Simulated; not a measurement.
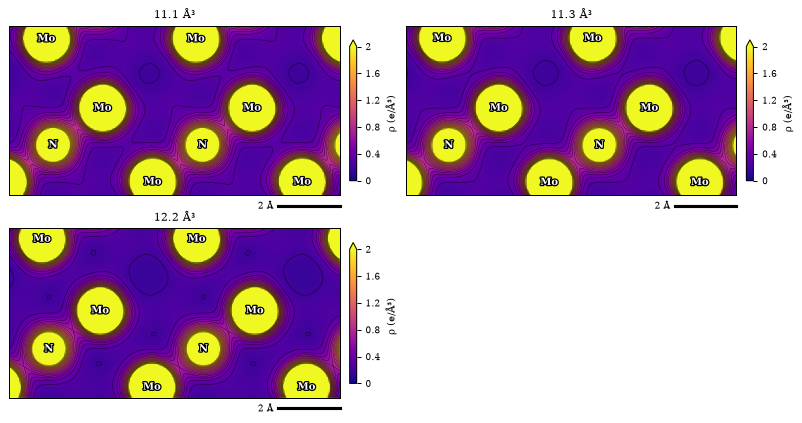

Mo2N. The valence pseudo-density of cells scaled evenly to different volumes (given per atom above each panel), on the (001) plane of each (indices in the axes of the cell below), at one length scale and on one colour scale.

All numbers below come from Kohn-Sham DFT of a periodic cell, PBE, built-in PAW.

Core electrons are frozen (PAW), and the valence fields are smoothed inside the atomic spheres.

The largest cell:

```
Mo N
1.0
    -2.12763    2.12763    4.05264
     2.12763   -2.12763    4.05264
     2.12763    2.12763   -4.05264
Mo N
4 2
Cartesian
  0.0000 0.0000 6.0141
  2.1276 0.0000 3.9878
  2.1276 0.0000 0.0648
  0.0000 0.0000 2.0912
  0.0000 2.1276 2.0263
  0.0000 0.0000 0.0000
```

| volume (Å³/atom) | Mo–N contact in the plane (Å) | ρ at its midpoint (e/Å³) | pressure (GPa) | 
| --- | --- | --- | --- |
| 11.05 | 2.022 | 0.838 | 35.7 | 
| 11.29 | 2.036 | 0.810 | 26.4 | 
| 11.76 | 2.064 | ? | ? | 
| 12.23 | 2.091 | 0.714 | −2.2 | 

**What values belong in the row with question marks?**

Over the known rows ln ρ falls by 2.31 per Å of Mo–N distance (a least-squares line), which gives 0.760 e/Å³ at 2.064 Å; the calculation gives 0.759 e/Å³. For the pressure, a straight line in volume between the neighbouring rows gives 12.1 GPa; the calculation gives 10.6, lower because pressure rises ever faster on compression.

Time and hardware: 4 timed runs behind this (PBE single point; inputs of 6 atoms) took 14 to 22 s of wall time each, on 2 threads of AMD EPYC (Zen 3). Launch command: `dft run input.yaml --threads 2 --pin off --max-ram 5632MiB --backend cpu --events-out ev --progress --plain --runs-dir out`. The hosts were shared, and the program was a development build.
